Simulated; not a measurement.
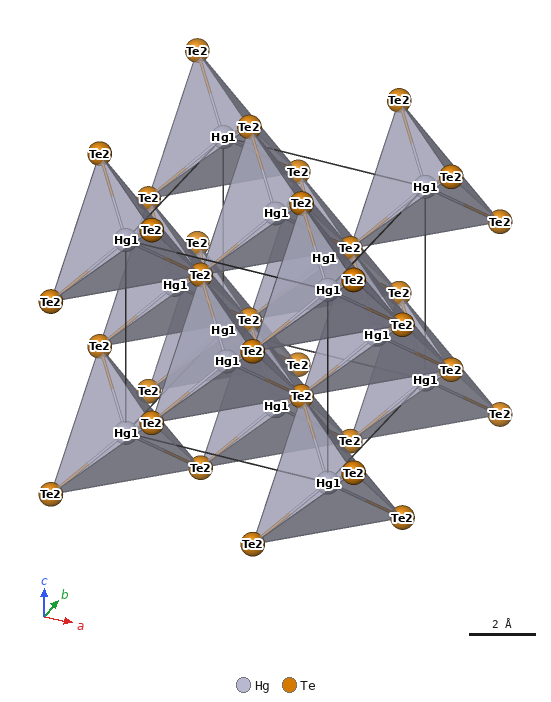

The structure (polyhedral view of the cell 4 times as large as that of the calculation, set on its symmetry axes, seen at an oblique angle; polyhedra are completed across the faces of the cell; atoms are numbered from 1 in the order of the input).

## HgTe: a changed input and its effect

System: HgTe (F-43m, 2 atoms in the cell).
Method of the first run: DFT, PBE, plane waves, PAW, no spin polarisation.

The structure derives from a Materials Project entry. Text and figures count atoms from 1; the logs count them from 0 in places.

## Input, the first run
```yaml
crystal:
  lattice:
    - [0.0, 3.402858982, 3.402858982]
    - [3.402858982, 0.0, 3.402858982]
    - [3.402858982, 3.402858982, 0.0]
  atoms:
    - { symbol: Hg, position: [0.0, 0.0, 0.0] }
    - { symbol: Te, position: [0.25, 0.25, 0.25] }
basis:
  ecutwfc: 420
  ecutrho_ratio: 4
kpoints:
  mp_grid: { grid: [12, 12, 12] }
hamiltonian:
  xc: pbe
scf:
  occupations: { method: gaussian, width: 0.1 }
output:
  forces: true
  eigenvalues: true
  stress: true
```

Command:
```bash
dft run input.yaml --threads 1 --pin off --max-ram 1331MiB --backend cpu --events-out ev --progress --plain --runs-dir out
```

Hardware: 1 thread of Arm Neoverse N1, 54 GiB of memory available, shared host.

## Output, shortened to warnings, some set-up lines, iterations and results (the first run)
```
Basis set: ecut = 420 eV, 1471 PW (Γ), exchange–correlation on 72×72×72 points (8 copies of the dense FFT grid, shifted against one another)
Symmetry: 24 space group operations
k-points: 72 of 1728 (time reversal used)
Initial density: superposition of atomic densities (neutral atoms: chi_scale 0, normalization atom), corrected by the library's trained network
[...]
SCF iter   1: F=—  HF=-20793.714170 eV  |F-HF|=—  |Δ(HF+E_count)|=         —  Δρ=1.15e-3  dr2=2.58e-3  ethr=1.77e-3  ⟨swp⟩=6.0  Hψ=7392  notcnv=0
SCF iter   2: F=—  HF=-20793.714580 eV  |F-HF|=—  |Δ(HF+E_count)|=   4.10e-4  Δρ=5.84e-4  dr2=3.29e-4  ethr=7.16e-6  ⟨swp⟩=3.1  Hψ=3470  notcnv=0
SCF iter   3: F=—  HF=-20793.714674 eV  |F-HF|=—  |Δ(HF+E_count)|=   9.36e-5  Δρ=1.92e-4  dr2=2.59e-5  ethr=9.14e-7  ⟨swp⟩=2.0  Hψ=2161  notcnv=0
SCF iter   4: F=—  HF=-20793.714805 eV  |F-HF|=—  |Δ(HF+E_count)|=   1.31e-4  Δρ=6.98e-5  dr2=3.27e-6  ethr=7.21e-8  ⟨swp⟩=2.0  Hψ=2227  notcnv=0
SCF iter   5: F=-20793.714839 eV  HF=-20793.714838 eV  |F-HF|=1.21e-6  |Δ(HF+E_count)|=   3.36e-5  Δρ=1.14e-5  dr2=9.84e-8  ethr=9.07e-9  ⟨swp⟩=2.3  Hψ=2259  notcnv=0
SCF iter   6: F=-20793.714840 eV  HF=-20793.714840 eV  |F-HF|=1.37e-8  |Δ(HF+E_count)|=   1.42e-6  Δρ=1.55e-6  dr2=2.79e-9  ethr=2.73e-10  ⟨swp⟩=3.9  Hψ=7150  notcnv=0
SCF 1 converged in 6 iterations: F = -20793.714840 eV  dr2 = 2.79e-9
SCF converged after 6 iterations
Free energy (F): -20793.714840 eV
Harris-Foulkes:  -20793.714840 eV  (|F-HF|=1.37e-8)
Internal energy: -20793.714665 eV  (E = F + TS)
E sigma→0 (E₀):  -20793.714752 eV
Entropy (-TS):   -0.000174 eV (-0.087 meV/atom)
Fermi energy:    6.520135 eV
--- Per-component energies (eV) ---
  E_band       = -834.067202
  E_kinetic    = 781.530869
  E_local      = -5133.375236  (includes V_loc(G=0)·N_el)
  E_nonlocal   = -237.485129
  E_hartree    = 2470.379664
  E_xc         = -343.125457
  E_vxc        = -364.234703  (∫ρ·V_xc dr)
  E_paw        = -14606.843217  (= ΣΔE_a)
  E_vpaw       = -821.264208  (= ΣTr[D̂ρ^β])
  E_aug_tail   = 0.000772  (compensation charges beyond the density's cutoff)
  E_ewald      = -3724.796930
  E_smearing   = -0.000174  (= −TS)
  E_closure    = -0.000000  (closes the sum)
  Σ components = -20793.714840   (vs F -20793.714840, Δ=0.00e0)
--- Forces (eV/Å), atoms counted from 1 ---
  atom   1  Hg     0.00000000    -0.00000000     0.00000000
  atom   2  Te    -0.00000000     0.00000000    -0.00000000
  max |Σ_I F_I| component: 1.04e-16 eV/Å
--- Stress (GPa, compression-positive) ---
       -1.975564       0.000000      -0.000000
        0.000000      -1.975564       0.000000
        0.000000       0.000000      -1.975564
  P = ⅓ Tr σ = -1.9756 GPa (-19.756 kbar)
```

For the second run the input was changed thus:
```diff
-    - [0.0, 3.402858982, 3.402858982]
-    - [3.402858982, 0.0, 3.402858982]
-    - [3.402858982, 3.402858982, 0.0]
+    - [0.0, 2.901956914, 2.901956914]
+    - [2.901956914, 0.0, 2.901956914]
+    - [2.901956914, 2.901956914, 0.0]
-  ecutrho_ratio: 4
+  initial_density: { chi_scale: 0.3 }
```

What does this change do to the results?

With the same functional and potentials, the second run lies 1000.3 meV per atom higher (other lines of the input change too). The pressure goes from −1.98 to 39.97 GPa. The volume per atom goes from 39.40 to 24.44 Å³. The SCF takes 7 iterations against 6. The plane waves at Γ go from 1471 to 941. On the same kind of shared host the second run took about 0.59 times as long. The two runs start from different initial densities, which also moves the count.

## Output, shortened to warnings, some set-up lines, iterations and results (the second run)
```
Basis set: ecut = 420 eV, 941 PW (Γ), exchange–correlation on 60×60×60 points (8 copies of the dense FFT grid, shifted against one another)
Symmetry: 24 space group operations
k-points: 72 of 1728 (time reversal used)
Initial density: superposition of atomic densities (chi_scale 0.3, normalization cell, long waves kept (reshape's long-wave potential 0.00 eV rms))
[...]
SCF iter   1: F=—  HF=-20791.748411 eV  |F-HF|=—  |Δ(HF+E_count)|=         —  Δρ=2.48e-2  dr2=2.04e-1  ethr=3.10e-3  ⟨swp⟩=6.0  Hψ=7444  notcnv=0
SCF iter   2: F=—  HF=-20791.716664 eV  |F-HF|=—  |Δ(HF+E_count)|=   3.17e-2  Δρ=1.12e-2  dr2=3.03e-2  ethr=5.67e-4  ⟨swp⟩=2.4  Hψ=2881  notcnv=0
SCF iter   3: F=—  HF=-20791.716826 eV  |F-HF|=—  |Δ(HF+E_count)|=   1.62e-4  Δρ=4.80e-3  dr2=1.15e-2  ethr=8.42e-5  ⟨swp⟩=2.0  Hψ=3086  notcnv=0
SCF iter   4: F=—  HF=-20791.714147 eV  |F-HF|=—  |Δ(HF+E_count)|=   2.68e-3  Δρ=5.85e-4  dr2=8.20e-5  ethr=3.19e-5  ⟨swp⟩=2.0  Hψ=2161  notcnv=0
SCF iter   5: F=—  HF=-20791.714147 eV  |F-HF|=—  |Δ(HF+E_count)|=   7.64e-8  Δρ=1.93e-4  dr2=7.96e-6  ethr=2.28e-7  ⟨swp⟩=2.0  Hψ=2673  notcnv=0
SCF iter   6: F=—  HF=-20791.714151 eV  |F-HF|=—  |Δ(HF+E_count)|=   4.02e-6  Δρ=2.13e-5  dr2=1.39e-7  ethr=2.21e-8  ⟨swp⟩=2.9  Hψ=2748  notcnv=0
SCF iter   7: F=-20791.714152 eV  HF=-20791.714152 eV  |F-HF|=4.09e-9  |Δ(HF+E_count)|=   2.32e-7  Δρ=4.34e-6  dr2=7.60e-9  ethr=2.78e-10  ⟨swp⟩=7.0  Hψ=7008  notcnv=0
SCF 1 converged in 7 iterations: F = -20791.714152 eV  dr2 = 7.60e-9
SCF converged after 7 iterations
Free energy (F): -20791.714152 eV
Harris-Foulkes:  -20791.714152 eV  (|F-HF|=4.09e-9)
Internal energy: -20791.714073 eV  (E = F + TS)
E sigma→0 (E₀):  -20791.714112 eV
Entropy (-TS):   -0.000078 eV (-0.039 meV/atom)
Fermi energy:    15.169479 eV
--- Per-component energies (eV) ---
  E_band       = -608.576310
  E_kinetic    = 796.713410
  E_local      = -4077.681775  (includes V_loc(G=0)·N_el)
  E_nonlocal   = -238.972203
  E_hartree    = 2052.832791
  E_xc         = -350.267955
  E_vxc        = -374.086102  (∫ρ·V_xc dr)
  E_paw        = -14606.611035  (= ΣΔE_a)
  E_vpaw       = -820.210537  (= ΣTr[D̂ρ^β])
  E_aug_tail   = 0.000769  (compensation charges beyond the density's cutoff)
  E_ewald      = -4367.728076
  E_smearing   = -0.000078  (= −TS)
  E_closure    = 0.000000  (closes the sum)
  Σ components = -20791.714152   (vs F -20791.714152, Δ=0.00e0)
--- Forces (eV/Å), atoms counted from 1 ---
  atom   1  Hg     0.00000000     0.00000000    -0.00000000
  atom   2  Te    -0.00000000     0.00000000    -0.00000000
  max |Σ_I F_I| component: 3.01e-17 eV/Å
--- Stress (GPa, compression-positive) ---
       39.969302       0.000000       0.000000
        0.000000      39.969302       0.000000
       -0.000000       0.000000      39.969302
  P = ⅓ Tr σ = 39.9693 GPa (399.693 kbar)
```

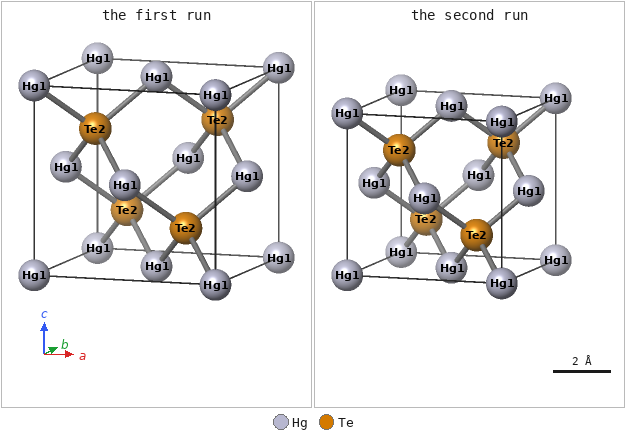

The two input geometries at one scale (ball-and-stick view of the cell 4 times as large as that of the calculation, set on its symmetry axes, seen slightly off an axis). The atoms keep their places relative to the cell (all moves are under 0.005 Å). The drawn cell changes as follows: a = b = c 6.806 → 5.804 Å (−14.7 %); the volume changes by −38.0 %. Among the contacts that change: Hg1–Te2 2.947 → 2.513 Å.

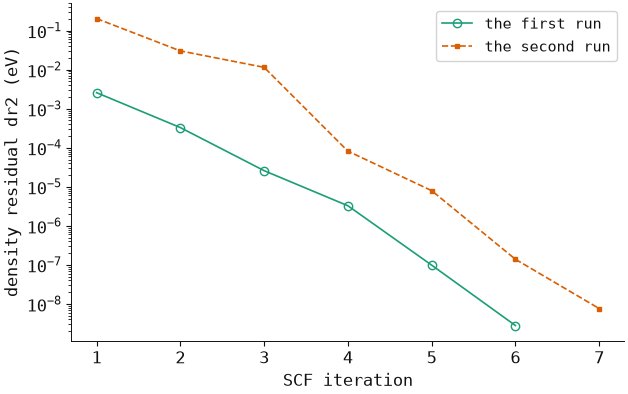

Convergence of the two runs: density residual dr2 against the SCF iteration. The first run takes 6 iterations in all, and the second run takes 7.

## The two runs side by side

```csv
quantity,the first run,the second run
outcome,converged,converged
free energy per atom (eV),−10396.8574,−10395.8571
pressure (GPa),−1.98,39.97
volume per atom (Å³),39.40,24.44
largest force (eV/Å),0.000,0.000
SCF iterations,6,7
irreducible k-points,72,72
plane waves at Γ,1471,941
wall time (shared host),20 s,12 s
```

For both runs: Spin–orbit coupling is left out, which matters for Hg. For the second run: The cell is under a pressure of 40 GPa at this level, so it is not at its equilibrium volume.
